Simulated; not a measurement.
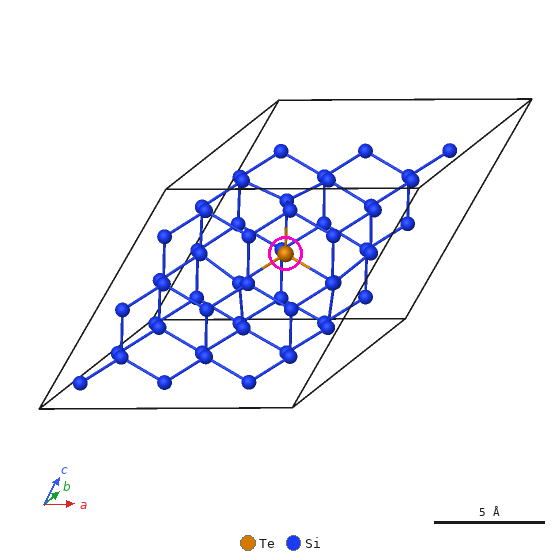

View from a general direction, drawn as a ball-and-stick model. The outline marks the supercell. The host is Si, in a cell of 54 sites, and the cell is neutral. A ring marks the defect's site.

Q: Which defect is modelled here, and what are its neighbours?

A: Tellurium on a silicon site (a substitutional impurity). It is bonded to four Si in a tetrahedral arrangement at about 2.7 Å.

The atoms were relaxed in the host's cell with DFT PBE, scalar-relativistic, plane waves, PAW.

The PBE relaxation behind this needed 74 s of wall time on 8 threads of Intel Xeon Platinum 8488C (Sapphire Rapids). Shared machine; development build.
